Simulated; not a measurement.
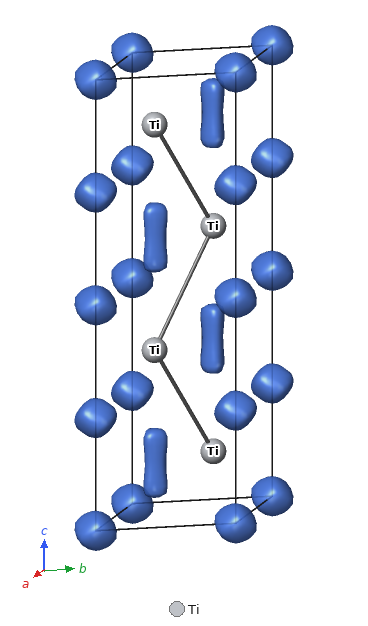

*Ti. Isosurface of the electron localisation function at 0.65 (blue), seen slightly off an axis. Only the valence region is drawn (cores and ρ < 0.01 e/Å³ removed). Sticks mark near contacts.*

Space group P6₃/mmc; changed on purpose from its base cell (atom 2 moved 0.06 A; relaxed back); computed without spin polarisation.

These are results of DFT PBEsol, scalar-relativistic, plane waves, PAW, not measurements.

**Identify the bonds, lone pairs and shells in this picture.**

At this value the surface marks out eight pockets between the atoms, centred on no nucleus (multi-centre or interstitial), counted in one cell of 4 atoms. Regions shared between cells count once. There are no localised bonds or lone pairs at this value.

Values along some short contacts:
Ti–Ti (2.84 Å): the ELF is about 0.20 at the midpoint (no shared electron pair shows on this line). Ti–Ti (2.90 Å): the ELF is about 0.25 at the midpoint: no shared electron pair shows on this line.

**Metal or insulator at this level of theory?**

It is metallic or semimetallic at this level of theory: no gap opens.

Timing: the PBEsol cell relaxation behind this (4 atoms in its input) took 71 s on 2 threads of Intel Xeon Platinum 8488C (Sapphire Rapids), with a peak memory of 0.78 GiB. Command: `dft run input.yaml --threads 2 --pin off --max-ram 5120MiB --backend cpu --events-out ev --progress --plain --runs-dir out`. The host was shared with other jobs. The program was a development build.
